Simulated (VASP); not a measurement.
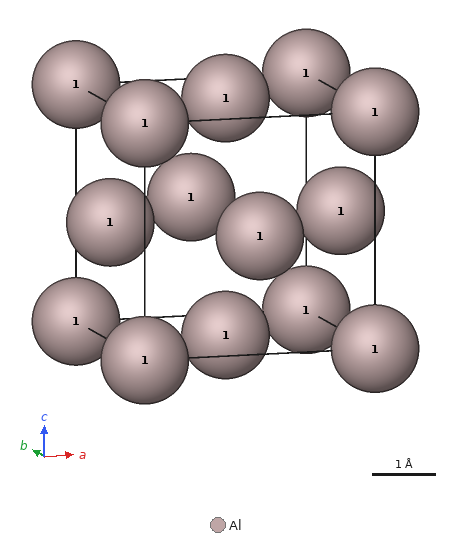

The structure as given in the input (spheres-only view of the cell 4 times as large as that of the calculation, set on its symmetry axes, seen slightly off an axis; atoms are numbered from 1 in the order of the input). An atom can appear more than once, as a periodic image.

Single-point calculation, with input and output: Al

The run: single-point calculation of Al (1 atom in the cell). Method and program: Kohn-Sham DFT of a periodic cell, PBE with D3(BJ), VASP PAW PBE potentials, recommended, no spin polarisation (VASP 6.6.1).

The structure derives from an entry of the Crystallography Open Database.

OSZICAR:
```
N       E                     dE             d eps       ncg     rms          rms(c)
DAV:   1    -0.999096235749E+00   -0.99910E+00   -0.87329E+02  2050   0.331E+02
DAV:   2    -0.366331289570E+01   -0.26642E+01   -0.24639E+01  2515   0.345E+01
DAV:   3    -0.368521905311E+01   -0.21906E-01   -0.21796E-01  2570   0.377E+00
DAV:   4    -0.368528947388E+01   -0.70421E-04   -0.70419E-04  2505   0.204E-01
DAV:   5    -0.368528992420E+01   -0.45032E-06   -0.44995E-06  2620   0.136E-02    0.158E+00
DAV:   6    -0.367019106711E+01    0.15099E-01   -0.10170E-03  2260   0.247E-01    0.918E-01
DAV:   7    -0.365926943502E+01    0.10922E-01   -0.32265E-03  2200   0.407E-01    0.177E-01
DAV:   8    -0.365926655059E+01    0.28844E-05   -0.20931E-05  2600   0.514E-02    0.371E-02
DAV:   9    -0.365926467285E+01    0.18777E-05   -0.81746E-07  2345   0.741E-03    0.100E-03
DAV:  10    -0.365926457689E+01    0.95955E-07   -0.56475E-09  2035   0.942E-04
   1 F= -.40479645E+01 E0= -.40468234E+01  d E =-.228207E-02
```

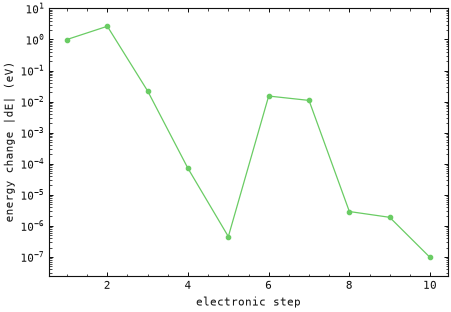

Convergence of the self-consistent field: energy change |dE| against the electronic step. It takes 10 electronic steps. The density is held fixed in the first few steps, and dE rises again when its update begins.

Parts of OUTCAR:
```
PREC = Accurate
   ENCUT = 520
   EDIFF = 1E-7
   ISMEAR = 0
   LREAL = F
   LASPH = T
   NELM = 60
   ISIF = 2
   GGA = PE
   IVDW = 12
 IVDW          = 12
 VDW_S6        =  1.00000000  s6, scaling of the dipole-dipole dispersion
 VDW_S8        =  0.78750002  s8, scaling of the dipole-quadrupole dispersion
 VDW_A1        =  0.42890000  a1, scaling of the critical radii
 VDW_A2        =  4.44070005  a2, offset of the critical radii
 VDW_RADIUS    = 50.20216178  two-body interaction cutoff (in Angstroms)
 VDW_CNRADIUS  = 21.16708996  CN, coordination number cutoff (in Angstroms)

 ion  position               nearest neighbor table
   1  0.000  0.000  0.000-

  LATTYP: Found a face centered cubic cell.
 ALAT       =     3.8583268536

  Lattice vectors:

 A1 = (   0.0000000000,   1.9291634268,   1.9291634268)
 A2 = (   1.9291634268,   0.0000000000,   1.9291634268)
 A3 = (   1.9291634268,   1.9291634268,   0.0000000000)

Analysis of symmetry for initial positions (statically):
=====================================================================
 Subroutine PRICEL returns:
 Original cell was already a primitive cell.

 Routine SETGRP: Setting up the symmetry group for a
 face centered cubic supercell.

 Subroutine GETGRP returns: Found 48 space group operations
 (whereof 48 operations were pure point group operations)
 out of a pool of 48 trial point group operations.

The static configuration has the point symmetry O_h .

Analysis of symmetry for dynamics (positions and initial velocities):
=====================================================================
 Subroutine PRICEL returns:
 Original cell was already a primitive cell.

 Routine SETGRP: Setting up the symmetry group for a
 face centered cubic supercell.

 Subroutine GETGRP returns: Found 48 space group operations
 (whereof 48 operations were pure point group operations)
 out of a pool of 48 trial point group operations.

The dynamic configuration has the point symmetry O_h .

 Subroutine INISYM returns: Found 48 space group operations
 (whereof 48 operations are pure point group operations),
 and found     1 'primitive' translations

----------------------------------------------------------------------------------------

                                     Primitive cell

  volume of cell :      14.3594

  direct lattice vectors                    reciprocal lattice vectors
     0.000000000  1.929163427  1.929163427    -0.259179701  0.259179701  0.259179701
     1.929163427  0.000000000  1.929163427     0.259179701 -0.259179701  0.259179701
     1.929163427  1.929163427  0.000000000     0.259179701  0.259179701 -0.259179701

  length of vectors
     2.728249082  2.728249082  2.728249082     0.448912410  0.448912410  0.448912410

  position of ions in fractional coordinates (direct lattice)
     0.000000000  0.000000000  0.000000000

  ion indices of the primitive-cell ions
   primitive index   ion index
                 1           1

----------------------------------------------------------------------------------------

 KPOINTS: Automatic mesh

Automatic generation of k-mesh.
 Grid dimensions read from file:
 generate k-points for:   18   18   18

 Generating k-lattice:

  Cartesian coordinates                     Fractional coordinates (reciprocal lattice)
    -0.014398872  0.014398872  0.014398872     0.055555556  0.000000000  0.000000000
     0.014398872 -0.014398872  0.014398872     0.000000000  0.055555556  0.000000000
     0.014398872  0.014398872 -0.014398872     0.000000000  0.000000000  0.055555556

  Length of vectors
     0.024939578  0.024939578  0.024939578

  Shift w.r.t. Gamma in fractional coordinates (k-lattice)
     0.000000000  0.000000000  0.000000000

 Subroutine IBZKPT returns following result:
 ===========================================

 Found    195 irreducible k-points:

 Following reciprocal coordinates:
            Coordinates               Weight
  0.000000  0.000000  0.000000      1.000000
  0.055556  0.000000  0.000000      8.000000
  0.111111  0.000000  0.000000      8.000000
  0.166667  0.000000  0.000000      8.000000
  0.222222  0.000000  0.000000      8.000000
  0.277778  0.000000  0.000000      8.000000
  0.333333  0.000000  0.000000      8.000000
  0.388889  0.000000  0.000000      8.000000
  0.444444  0.000000  0.000000      8.000000
  0.500000  0.000000  0.000000      4.000000
  0.055556  0.055556  0.000000      6.000000
  0.111111  0.055556  0.000000     24.000000
  0.166667  0.055556  0.000000     24.000000
  0.222222  0.055556  0.000000     24.000000
  0.277778  0.055556  0.000000     24.000000
  0.333333  0.055556  0.000000     24.000000
  0.388889  0.055556  0.000000     24.000000
  0.444444  0.055556  0.000000     24.000000
  0.500000  0.055556  0.000000     24.000000
 -0.444444  0.055556  0.000000     24.000000
 -0.388889  0.055556  0.000000     24.000000
 -0.333333  0.055556  0.000000     24.000000
 -0.277778  0.055556  0.000000     24.000000
 -0.222222  0.055556  0.000000     24.000000
 [... further k-points ...]
   k-points           NKPTS =    195   k-points in BZ     NKDIM =    195   number of bands    NBANDS=      5
   number of dos      NEDOS =    301   number of ions     NIONS =      1
   total plane-waves  NPLWV =   8000
   dimension x,y,z NGX =    20 NGY =   20 NGZ =   20
   dimension x,y,z NGXF=    40 NGYF=   40 NGZF=   40
   ions per type =               1
   NGX,Y,Z   is equivalent  to a cutoff of  12.19, 12.19, 12.19 a.u.
   NGXF,Y,Z  is equivalent  to a cutoff of  24.37, 24.37, 24.37 a.u.
 SYSTEM =  unknown system
   PREC   = accura    normal or accurate (medium, high low for compatibility)
   ISTART =      0    job   : 0-new  1-cont  2-samecut
   ICHARG =      2    charge: 1-file 2-atom 10-const
   ISPIN  =      1    spin polarized calculation?
   LNONCOLLINEAR =      F non collinear calculations
   LSORBIT =      F    spin-orbit coupling
   LASPH  =      T    aspherical Exc in radial PAW
   ENCUT  =  520.0 eV  38.22 Ry    6.18 a.u.   5.07  5.07  5.07*2*pi/ulx,y,z
   NELM   =     60;   NELMIN=  2; NELMDL= -5     # of ELM steps
   EDIFF  = 0.1E-06   stopping-criterion for ELM
   LREAL  =      F    real-space projection
   EDIFFG = 0.1E-05   stopping-criterion for IOM
   NSW    =      0    number of steps for IOM
   IBRION =     -1    ionic relax: 0-MD 1-quasi-New 2-CG
   NFREE  =      0    steps in history (QN), initial steepest desc. (CG)
   ISIF   =      2    stress and relaxation
   ISYM   =      2    0-nonsym 1-usesym 2-fastsym
   POTIM  = 0.5000    time-step for ionic-motion
   TEBEG  =    0.0;   TEEND  =   0.0 temperature during run
   PSTRESS=    0.0 pullay stress
   NELECT =       3.0000    total number of electrons
   NUPDOWN=      -1.0000    fix difference up-down
   EMIN   =  10.00;   EMAX   =-10.00  energy-range for DOS
   EFERMI =   0.00;   METHOD = LEGACY
   ISMEAR =     0;   SIGMA  =   0.10  broadening in eV -4-tet -1-fermi 0-gaus
   EFERMI_NEDOS =   21; number of points for ismear=-14 and -15
   IALGO  =     38    algorithm
   IMIX   =      4    mixing-type and parameters
     AMIX     =   0.40;   BMIX     =  1.00
     AMIX_MAG =   1.60;   BMIX_MAG =  1.00
  volume/ion in A,a.u.               =      14.36        96.90
  Fermi-wavevector in a.u.,A,eV,Ry     =   0.971411  1.835700 12.838985  0.943639
  Thomas-Fermi vector in A             =   2.101626
   LORBIT       =      0    0 simple, 1 ext, 2 COOP (PROOUT), +10 PAW based schemes
   GGA     = PE    functional components
   LHFCALC =     F    Hartree Fock is set to
   AEXX    =    0.0000 exact exchange contribution
   IVDW    =    12    specifies the selected vdW correction
   LEPSILON=     F    determine dielectric tensor
   LRPA    =     F    only Hartree local field effects (RPA)
 non-spin polarized calculation
 Gauss-broadening in eV      SIGMA  =   0.10
  energy-cutoff  :      520.00
  volume of cell :       14.36
 maximum number of plane-waves:       397
   NGX = 11   NGY = 11   NGZ = 11

 number of electron       3.0000000 magnetization

 Free energy of the ion-electron system (eV)
  ---------------------------------------------------
  ext. energy  EPLUGINS =         0.00000000
  ---------------------------------------------------
  free energy    TOTEN  =        -3.65926458 eV

  energy without entropy =       -3.65698251  energy(sigma->0) =       -3.65812354

 E-fermi :   9.5280     XC(G=0): -10.7100     alpha+bet :-17.0940

 val. band max:        9.5025320521   @ k =   0.5000   0.4444   0.0556
 cond. band min:       9.5642557152   @ k =  -0.3333   0.4444   0.1111
 fundamental gap:      0.0617236631
 Fermi energy:         9.5279722588

 k-point     1 :       0.0000    0.0000    0.0000
  band No.  band energies     occupation
      1      -2.6008      2.00000
      2      22.9482      0.00000
      3      22.9482      0.00000
      4      22.9482      0.00000
      5      25.5582      0.00000

 k-point     2 :       0.0556    0.0000    0.0000
  band No.  band energies     occupation
      1      -2.5088      2.00000
      2      21.4811      0.00000
      3      22.7342      0.00000
      4      22.7342      0.00000
      5      25.9016      0.00000

 k-point     3 :       0.1111    0.0000    0.0000
  band No.  band energies     occupation
      1      -2.2333      2.00000
      2      19.1210      0.00000
      3      22.3056      0.00000
      4      22.3056      0.00000
      5      25.7993      0.00000

 k-point     4 :       0.1667    0.0000    0.0000
  band No.  band energies     occupation
      1      -1.7755      2.00000
      2      16.7134      0.00000
      3      21.8898      0.00000
      4      21.8898      0.00000
      5      25.5482      0.00000

 k-point     5 :       0.2222    0.0000    0.0000
  band No.  band energies     occupation
      1      -1.1375      2.00000
      2      14.3808      0.00000
      3      21.5690      0.00000
      4      21.5690      0.00000
      5      25.3122      0.00000

 k-point     6 :       0.2778    0.0000    0.0000
  band No.  band energies     occupation
      1      -0.3220      2.00000
      2      12.1612      0.00000
      3      21.3706      0.00000
      4      21.3706      0.00000
      5      25.1650      0.00000

 k-point     7 :       0.3333    0.0000    0.0000
  band No.  band energies     occupation
      1       0.6671      2.00000
      2      10.0725      0.00000
      3      21.3032      0.00000
      4      21.3032      0.00000
      5      24.2084      0.00000

 k-point     8 :       0.3889    0.0000    0.0000
  band No.  band energies     occupation
      1       1.8251      2.00000
      2       8.1264      2.00000
      3      21.3645      0.00000
      4      21.3645      0.00000
      5      23.4024      0.00000

 k-point     9 :       0.4444    0.0000    0.0000
  band No.  band energies     occupation
      1       3.1411      2.00000
      2       6.3367      2.00000
      3      21.5279      0.00000
      4      21.5279      0.00000
      5      22.7898      0.00000

 k-point    10 :       0.5000    0.0000    0.0000
  band No.  band energies     occupation
      1       4.3681      2.00000
      2       4.9516      2.00000
      3      21.6534      0.00000
      4      21.6534      0.00000
      5      22.5142      0.00000

 k-point    11 :       0.0556    0.0556    0.0000
  band No.  band energies     occupation
      1      -2.4782      2.00000
      2      22.0816      0.00000
      3      22.0816      0.00000
      4      22.0922      0.00000
      5      25.2511      0.00000

 k-point    12 :       0.1111    0.0556    0.0000
  band No.  band energies     occupation
      1      -2.2639      2.00000
      2      19.9257      0.00000
      3      21.4543      0.00000
      4      22.3051      0.00000
      5      25.3645      0.00000

 k-point    13 :       0.1667    0.0556    0.0000
  band No.  band energies     occupation
      1      -1.8669      2.00000
      2      17.5494      0.00000
      3      20.9295      0.00000
      4      22.1426      0.00000
      5      26.1607      0.00000

 k-point    14 :       0.2222    0.0556    0.0000
  band No.  band energies     occupation
      1      -1.2891      2.00000
      2      15.2029      0.00000
      3      20.5332      0.00000
      4      21.8710      0.00000
      5      24.9987      0.00000

 k-point    15 :       0.2778    0.0556    0.0000
  band No.  band energies     occupation
      1      -0.5329      2.00000
      2      12.9518      0.00000
      3      20.2755      0.00000
      4      21.6403      0.00000
      5      23.8447      0.00000

 k-point    16 :       0.3333    0.0556    0.0000
  band No.  band energies     occupation
      1       0.3982      2.00000
      2      10.8230      0.00000
      3      20.1612      0.00000
      4      21.4761      0.00000
      5      22.8771      0.00000

 k-point    17 :       0.3889    0.0556    0.0000
  band No.  band energies     occupation
      1       1.4998      2.00000
      2       8.8314      2.00000
      3      20.1927      0.00000
      4      21.2631      0.00000
      5      22.2430      0.00000

 k-point    18 :       0.4444    0.0556    0.0000
  band No.  band energies     occupation
      1       2.7643      2.00000
      2       6.9894      2.00000
      3      20.3713      0.00000
      4      20.8072      0.00000
      5      22.1506      0.00000

 k-point    19 :       0.5000    0.0556    0.0000
  band No.  band energies     occupation
      1       4.1451      2.00000
      2       5.3457      2.00000
      3      20.2994      0.00000
      4      20.6971      0.00000
      5      22.4148      0.00000

 k-point    20 :      -0.4444    0.0556    0.0000
  band No.  band energies     occupation
      1       3.6846      2.00000
      2       5.8587      2.00000
      3      19.8926      0.00000
      4      21.1668      0.00000
      5      22.8840      0.00000

 k-point    21 :      -0.3889    0.0556    0.0000
  band No.  band energies     occupation
      1       2.3255      2.00000
      2       7.5854      2.00000
      3      19.6228      0.00000
      4      21.7622      0.00000
      5      22.9584      0.00000

 k-point    22 :      -0.3333    0.0556    0.0000
  band No.  band energies     occupation
      1       1.1140      2.00000
      2       9.4784      1.51651
      3      19.5000      0.00000
      4      22.3483      0.00000
      5      23.0158      0.00000

 k-point    23 :      -0.2778    0.0556    0.0000
  band No.  band energies     occupation
      1       0.0686      2.00000
      2      11.5159      0.00000
      3      19.5269      0.00000
      4      22.5840      0.00000
      5      23.7127      0.00000

 k-point    24 :      -0.2222    0.0556    0.0000
  band No.  band energies     occupation
      1      -0.8046      2.00000
      2      13.6847      0.00000
      3      19.7041      0.00000
      4      22.7471      0.00000
      5      24.7538      0.00000

 [... further k-points ...]

------------------------ aborting loop because EDIFF is reached ----------------------------------------

 Edisp (eV)   -0.38870

 E8    (eV) :    -0.1742

  FORCE on cell =-STRESS in cart. coord.  units (eV):
  Direction    XX          YY          ZZ          XY          YZ          ZX
  --------------------------------------------------------------------------------------
  -------------------------------------------------------------------------------------
  Total       0.90229     0.90229     0.90229     0.00000     0.00000     0.00000
  in kB     100.67404   100.67404   100.67404     0.00000     0.00000     0.00000
  external pressure =      100.67 kB  Pullay stress =        0.00 kB

 VOLUME and BASIS-vectors are now :
 -----------------------------------------------------------------------------
  energy-cutoff  :      520.00
  volume of cell :       14.36
      direct lattice vectors                 reciprocal lattice vectors
     0.000000000  1.929163427  1.929163427    -0.259179701  0.259179701  0.259179701
     1.929163427  0.000000000  1.929163427     0.259179701 -0.259179701  0.259179701
     1.929163427  1.929163427  0.000000000     0.259179701  0.259179701 -0.259179701

 POSITION                                       TOTAL-FORCE (eV/Angst)
 -----------------------------------------------------------------------------------
      0.00000      0.00000      0.00000         0.000000      0.000000      0.000000
 -----------------------------------------------------------------------------------
    total drift:                                0.000000     -0.000000     -0.000000

  FREE ENERGIE OF THE ION-ELECTRON SYSTEM (eV)
  ---------------------------------------------------
  free  energy   TOTEN  =        -4.0479644524 eV

  energy  without entropy=       -4.0456823851  energy(sigma->0) =       -4.04682342
```

CONTCAR:
```
Al
   1.00000000000000
     0.0000000000000000    1.9291634268000000    1.9291634268000000
     1.9291634268000000    0.0000000000000000    1.9291634268000000
     1.9291634268000000    1.9291634268000000    0.0000000000000000
  Al
     1
Direct
     0.0000000000000000    0.0000000000000000    0.0000000000000000

  0.00000000E+00  0.00000000E+00  0.00000000E+00
```

The run was set up as follows.

INCAR:
```
PREC = Accurate
ENCUT = 520
EDIFF = 1E-7
ISMEAR = 0
SIGMA = 0.1
LREAL = F
LASPH = T
NELM = 60
ALGO = Normal
ISIF = 2
LWAVE = F
LCHARG = F
GGA = PE
IVDW = 12
```

KPOINTS:
```
Automatic mesh
0
Gamma
  18 18 18
```

POSCAR:
```
Al                                      
1.0
    0.0000000000      1.9291634268      1.9291634268
    1.9291634268      0.0000000000      1.9291634268
    1.9291634268      1.9291634268      0.0000000000
  Al            
     1
Direct
     0.0000000000000000    0.0000000000000000    0.0000000000000000
```

Launched with:
```bash
cat potpaw_PBE.64/Al/POTCAR > POTCAR
mpirun -np 1 vasp_std > vasp.out
```

Results in brief:

- outcome: converged
- space group (tolerance 0.01 Å): Fm-3m (225)
- electrons treated: 3
- free energy: −4.0480 eV
- dispersion energy: −0.3887 eV
- gap on the k-point mesh: none (metallic)
- pressure: 10.07 GPa
- largest force (length of the vector): under 0.001 eV/Å
- hardware: 1 thread of AMD EPYC (Zen 3), 1656 GiB of memory available, shared host
- wall time: 7.6 s
- peak memory: 0.1 GiB

Notes:

The cell is under a pressure of 10.1 GPa at this level, so it is not at its volume of zero pressure.
